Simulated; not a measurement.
## Single-point calculation, with input and output: AlAs (part 1 of 2)

System: AlAs (slab, 8 atoms in the cell).
Method: DFT PBE, scalar-relativistic, plane waves, PAW, no spin polarisation.

The structure derives from an entry of the Crystallography Open Database. It belongs to a series of runs on one base structure; here: vacuum: 10. Figures and captions count atoms from 1; the log counts them from 0 in places.

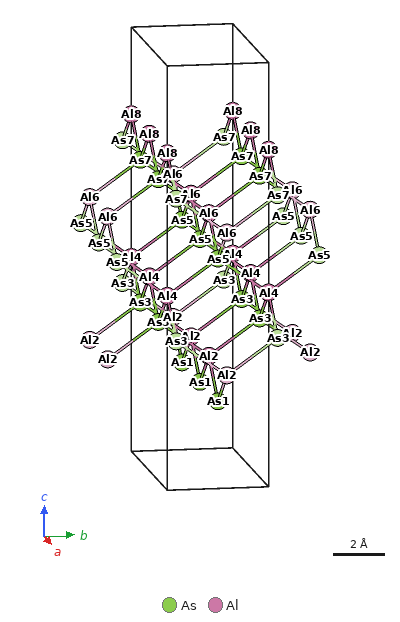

*The input geometry (ball-and-stick view of the 2 × 1 repeat of the cell, with the vacuum cut short, seen slightly off an axis; neighbours outside the cell are drawn fainter; atoms are numbered from 1 in the order of the input). An atom can appear more than once, as a periodic image.*

Near neighbours in the periodic cell (some may lie outside the picture): As has 2 Al at 2.48 Å; Al has 4 As at 2.48 Å; As has 4 Al at 2.48 Å; Al has 2 As at 2.48 Å.

### Key numbers

```tsv
quantity	value
outcome	converged
electrons treated	72
free energy	−21574.5094 eV
work function, top face	4.68 eV
work function, bottom face	6.06 eV
Fermi energy	1.338 eV
gap on the k-point mesh	none (metallic)
work function (upper face)	4.68 eV
largest force (length of the vector)	0.377 eV/Å
hardware	1 thread of Intel Xeon @ 2.50GHz (Skylake/Cascade Lake), 192 GiB of memory available, shared host
wall time	36 s
peak memory	0.58 GiB
```

### Remarks

Warnings of the run: the density in the vacuum is higher than it should be, so vacuum levels may be off; the exchange-correlation potential is rough where the density is thin.

### Input
```yaml
crystal:
  lattice:
    - [4.0500342343, 0.0, 0.0]
    - [0.0, 4.0500342343, 0.0]
    - [0.0, 0.0, 20.023323349]
  atoms:
    - { symbol: As, position: [0.0, 0.5, 0.2497087977] }
    - { symbol: Al, position: [0.5, 0.5, 0.3212205698] }
    - { symbol: As, position: [0.5, 0.0, 0.3927323419] }
    - { symbol: Al, position: [0.0, 0.0, 0.464244114] }
    - { symbol: As, position: [0.0, 0.5, 0.535755886] }
    - { symbol: Al, position: [0.5, 0.5, 0.6072676581] }
    - { symbol: As, position: [0.5, 0.0, 0.6787794302] }
    - { symbol: Al, position: [0.0, 0.0, 0.7502912023] }
basis:
  ecutwfc: 420
kpoints:
  mp_grid: { grid: [7, 7, 1] }
hamiltonian:
  xc: pbe
scf:
  occupations: { method: gaussian, width: 0.05 }
output:
  forces: true
  stress: true
  eigenvalues: true
  write_density: true
  write_potential: true
  elf: true
  volumetric_format: npy
efield:
  axis: 3
  dipole_correction: true
  ramp_width: 0.04
```

Launched with:
```bash
dft run input.yaml --threads 1 --pin off --max-ram 2560MiB --backend cpu --events-out ev --progress --plain --runs-dir out
```

### What the program printed
```
Engine: dft, x86_64-unknown-linux-gnu
Pseudopotentials: kind: paw
Pseudopotential: As, paw, valence charge 15, recommended cutoff 420 eV (normal), As.paw
Pseudopotential: Al, paw, valence charge 3, recommended cutoff 420 eV (normal), Al.paw
Functional definition: PBE
  parameter kappa = 0.804
  parameter beta = 0.06672455060314922
  exchange = pbe_x(kappa = kappa, mu = beta*pi^2/3)
  correlation = pbe_c(beta = beta)
Crystal: 8 atoms, lattice volume = 328.438 Å³
Basis set: ecut = 420 eV, 6435 PW (Γ), exchange–correlation on 60×60×270 points (8 copies of the dense FFT grid, shifted against one another)
Bands: 44, of which v1, the nominal top of the filled ones, is band 36 counted from 1 (35 counted from 0)
Symmetry: 4 space group operations
Space group: Pmm2 (ITA 25), of the structure as read, at distance tolerance 6.9e-5 Å
k-points: 16 of 49
Non-local potential: As, projectors of the file, l = 0: 2, l = 1: 2, l = 2: 3, l = 3: 1
Non-local potential: Al, projectors of the file, l = 0: 2, l = 1: 2, l = 2: 1
PAW form: soft (Blöchl's): semilocal exchange-correlation on the pseudo side does not see the compensation charge
PAW one-centre angular grid: As, 590 points (default); XC on 64 Gauss nodes
PAW one-centre angular grid: Al, 110 points (default); XC on 64 Gauss nodes
Initial density: superposition of atomic densities (neutral atoms: chi_scale 0, normalization atom), corrected by the library's trained network
Initial wavefunctions: pseudopotential atomic-orbital guess
Functional: x = pbe(κ = 0.804, μ = 0.2195149727645171), c = pbe(β = 0.06672455060314922)
SCF iter   1: F=—  HF=-21574.710661 eV  |F-HF|=—  |Δ(HF+E_count)|=         —  Δρ=7.00e-3  dr2=5.54e0  ethr=1.77e-3  p=0.072 e·Å  D=3.97e-2 V/Å  ΔV_dip=-0.79 eV  dr2_dipole=6.64e0  V_vac-E_F(+/−)=4.82/5.61 eV  ⟨swp⟩=7.2  Hψ=3021  notcnv=0  defer=4
efield: sawtooth ramp at fractional position 0.9800 (placed from the atoms, in the widest stretch of the axis that holds none; the zero of the levels goes with the place), width 0.0400; the density the first Hamiltonian is built on has a dipole p = 0.072 e·Å; the dipole correction subtracts the counter field D = 3.97e-2 V/Å, which shifts the + side's vacuum level by -0.79 eV against the − side's; the planar-averaged density in the ramp window peaks in size at 2.0e-4 e/Å³
preconditioner: auto → LDOS  [metal: Δε(μ)=0.037 eV  Ē_g=7.511 eV  σ=0.050 eV  W_gap=0.39  n_scr=48 (ndim 8)  ℏωp=11.6 eV  f_vac=0.352  D(μ)=3.81/eV (n_scr^D=8)  β→1.0]
SCF iter   2: F=—  HF=-21578.651026 eV  |F-HF|=—  |Δ(HF+E_count)|=    3.94e0  Δρ=3.13e-2  dr2=1.13e2  ethr=1.77e-3  p=0.395 e·Å  D=2.18e-1 V/Å  ΔV_dip=-4.36 eV  dr2_dipole=1.24e2  V_vac-E_F(+/−)=2.65/7.01 eV  ⟨swp⟩=3.2  Hψ=1079  notcnv=0  defer=35  recentre
SCF iter   3: F=—  HF=-21574.539550 eV  |F-HF|=—  |Δ(HF+E_count)|=    4.11e0  Δρ=3.62e-3  dr2=1.70e0  ethr=1.77e-3  p=0.115 e·Å  D=6.31e-2 V/Å  ΔV_dip=-1.26 eV  dr2_dipole=1.93e0  V_vac-E_F(+/−)=4.70/5.96 eV  ⟨swp⟩=3.1  Hψ=1051  notcnv=0  defer=14
SCF iter   4: F=—  HF=-21574.557356 eV  |F-HF|=—  |Δ(HF+E_count)|=   1.78e-2  Δρ=4.57e-3  dr2=1.58e0  ethr=1.77e-3  p=0.155 e·Å  D=8.56e-2 V/Å  ΔV_dip=-1.71 eV  dr2_dipole=1.99e0  V_vac-E_F(+/−)=4.44/6.16 eV  ⟨swp⟩=1.2  Hψ=838  notcnv=0  defer=23
SCF iter   5: F=—  HF=-21574.512488 eV  |F-HF|=—  |Δ(HF+E_count)|=   4.49e-2  Δρ=1.31e-3  dr2=1.14e-1  ethr=1.77e-3  p=0.120 e·Å  D=6.64e-2 V/Å  ΔV_dip=-1.33 eV  dr2_dipole=1.27e-1  V_vac-E_F(+/−)=4.71/6.04 eV  ⟨swp⟩=1.0  Hψ=753  notcnv=0  defer=23
SCF iter   6: F=—  HF=-21574.513778 eV  |F-HF|=—  |Δ(HF+E_count)|=   1.29e-3  Δρ=1.87e-3  dr2=3.36e-1  ethr=1.58e-4  p=0.118 e·Å  D=6.50e-2 V/Å  ΔV_dip=-1.30 eV  dr2_dipole=4.01e-1  V_vac-E_F(+/−)=4.73/6.03 eV  ⟨swp⟩=1.4  Hψ=723  notcnv=0  defer=28
SCF iter   7: F=—  HF=-21574.510650 eV  |F-HF|=—  |Δ(HF+E_count)|=   3.13e-3  Δρ=8.83e-4  dr2=7.76e-2  ethr=1.58e-4  p=0.121 e·Å  D=6.67e-2 V/Å  ΔV_dip=-1.34 eV  dr2_dipole=9.16e-2  V_vac-E_F(+/−)=4.71/6.04 eV  ⟨swp⟩=1.0  Hψ=676  notcnv=0  defer=28
SCF iter   8: F=—  HF=-21574.509349 eV  |F-HF|=—  |Δ(HF+E_count)|=   1.30e-3  Δρ=1.65e-4  dr2=3.43e-4  ethr=1.08e-4  p=0.125 e·Å  D=6.87e-2 V/Å  ΔV_dip=-1.38 eV  dr2_dipole=1.83e-5  V_vac-E_F(+/−)=4.68/6.06 eV  ⟨swp⟩=1.0  Hψ=676  notcnv=0  defer=28
SCF iter   9: F=—  HF=-21574.509526 eV  |F-HF|=—  |Δ(HF+E_count)|=   1.77e-4  Δρ=4.31e-4  dr2=1.27e-2  ethr=4.77e-7  p=0.123 e·Å  D=6.79e-2 V/Å  ΔV_dip=-1.36 eV  dr2_dipole=1.54e-2  V_vac-E_F(+/−)=4.69/6.06 eV  ⟨swp⟩=2.0  Hψ=897  notcnv=0  defer=28
SCF iter  10: F=—  HF=-21574.509335 eV  |F-HF|=—  |Δ(HF+E_count)|=   1.91e-4  Δρ=1.36e-4  dr2=1.16e-3  ethr=4.77e-7  p=0.124 e·Å  D=6.86e-2 V/Å  ΔV_dip=-1.37 eV  dr2_dipole=1.39e-3  V_vac-E_F(+/−)=4.68/6.06 eV  ⟨swp⟩=1.2  Hψ=679  notcnv=0  defer=28
SCF iter  11: F=—  HF=-21574.509320 eV  |F-HF|=—  |Δ(HF+E_count)|=   1.56e-5  Δρ=5.62e-5  dr2=2.08e-4  ethr=4.77e-7  p=0.125 e·Å  D=6.88e-2 V/Å  ΔV_dip=-1.38 eV  dr2_dipole=2.38e-4  V_vac-E_F(+/−)=4.68/6.06 eV  ⟨swp⟩=1.0  Hψ=676  notcnv=0  defer=28
SCF iter  12: F=—  HF=-21574.509316 eV  |F-HF|=—  |Δ(HF+E_count)|=   3.15e-6  Δρ=2.39e-5  dr2=3.41e-5  ethr=2.89e-7  p=0.125 e·Å  D=6.88e-2 V/Å  ΔV_dip=-1.38 eV  dr2_dipole=3.74e-5  V_vac-E_F(+/−)=4.68/6.06 eV  ⟨swp⟩=1.0  Hψ=676  notcnv=0  defer=28
SCF iter  13: F=—  HF=-21574.509373 eV  |F-HF|=—  |Δ(HF+E_count)|=   5.64e-5  Δρ=3.47e-6  dr2=4.50e-7  ethr=4.73e-8  p=0.125 e·Å  D=6.89e-2 V/Å  ΔV_dip=-1.38 eV  dr2_dipole=2.34e-7  V_vac-E_F(+/−)=4.68/6.06 eV  ⟨swp⟩=1.0  Hψ=687  notcnv=0  defer=28
SCF iter  14: F=-21574.509373 eV  HF=-21574.509373 eV  |F-HF|=4.61e-8  |Δ(HF+E_count)|=   4.68e-8  Δρ=1.20e-6  dr2=3.00e-8  ethr=1.39e-10  p=0.125 e·Å  D=6.89e-2 V/Å  ΔV_dip=-1.38 eV  dr2_dipole=1.74e-8  V_vac-E_F(+/−)=4.68/6.06 eV  ⟨swp⟩=17.2  Hψ=5215  notcnv=0
WARN: efield: at this solve's end the planar-averaged density reaches 1.55e-4 e/Å³ inside the ramp window [0.9301, 0.0699] (bound 1e-5 e/Å³); the window's nearer edge stands 3.60 Å from this solve's nearest atom along the axis. Its work functions, free energy, forces, stress, dipole, levels and responses can be off, and this figure does not tell by how much. The cell may have no vacuum along `efield.axis`. A short vacuum, a low `basis.ecutwfc` or `basis.ecutrho_ratio` and negative occupations (`scf.occupations.method`) can put density there. See the manual's quickstart, § The vacuum guard
SCF 1 converged in 14 iterations: F = -21574.509373 eV  dr2 = 3.00e-8
  greatest PAW one-centre occupation: 0.999 electrons in one spin orbital (limit 2), on the As atom at site 0 (counted from 0), in its partial waves of l = 2
```

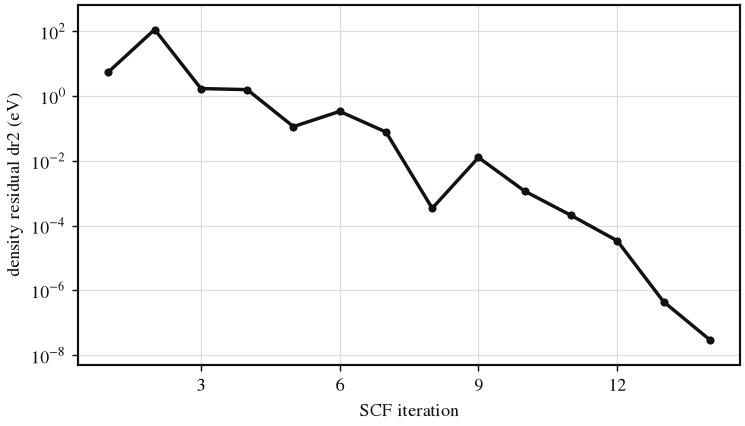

*Convergence of the self-consistent field: density residual dr2 against the SCF iteration.*

The residual falls unevenly and jumps up by a factor of two or more 3 times on the way down.

```
WARN: The output density's exchange-correlation potential varies sharply where the density is thin. Do not read a vacuum level from v_tot or v_xc, or from such a field of the output density. On a cell that repeats whose density bears no net charge and no dipole along the vacuum's axis use v_es (v_loc + v_h of the components); under efield.dipole_correction with no amplitude use v_es + v_field, which holds any external_charges[].barrier, or the levels of the report's work_function block, which leave it out; under a non-zero efield.amplitude the vacuum is tilted and has no level; on a cell that repeats and bears such a dipole with no correction it is tilted too, and efield.dipole_correction with no amplitude gives each side of its ramp a level where efield: is served; in a cell that repeats whose density bears a net charge (total_charge, or a fill off its count) it is curved and has none; of a slab under crystal.periodic whose density bears no net charge use v_es, which has a level on each side, short of where the two are joined; of another it falls or rises all the way out and has none; of a slab beside external_charges read slab_vacuum_level instead, which it has where they leave it neutral. The grid or the basis barely resolves most such structure, and the values can differ between equally converged runs; as a rule a tighter scf.convergence.dr2_threshold does not remove it. Where the density itself ripples (under the LDA too) a higher basis.ecutwfc lessens it. The files hold the spikes' plane waves up to the density's cutoff. Files: v_tot_of_output_density and the like, and their columns of v_z.tsv (output.write_potential); v_xc_of_output_density and the like, and their columns of v_comp_z.tsv (output.write_potential_components). Measured: with its Gaussian average of σ = 0.25 Å subtracted twice, the exchange-correlation potential is over 0.1 eV at 4182 of the grid points where the equally averaged density (valence and model cores) is under 1e-3 e/Å³, and 0.922 eV at the most among them, at an averaged density of 9.1e-6 e/Å³. The input density's (outcome.potential() and, of a run that writes arrays, v_tot and v_xc) is over 0.1 eV, so measured, at 4122 points of its own thin density, 0.810 eV at the most. See output.write_potential in the manual, Limitations
SCF converged after 14 iterations
Free energy (F): -21574.509373 eV
Harris-Foulkes:  -21574.509373 eV  (|F-HF|=4.61e-8)
Internal energy: -21574.501736 eV  (E = F + TS)
E sigma→0 (E₀):  -21574.505555 eV
Entropy (-TS):   -0.007636 eV (-0.955 meV/atom)
Fermi energy:    1.338354 eV
Dipole field:    D = 0.068740 V/Å  (p = 0.124767 e·Å, saw-weighted, corrected)
Work function:   Φ+ = 4.6803 eV (in doubt: plateau slope 1.7e-2 eV/Å)   Φ− = 6.0584 eV
Levels:          The Fermi level and band energies are counted from a zero that moves with the ramp; work functions are not
```
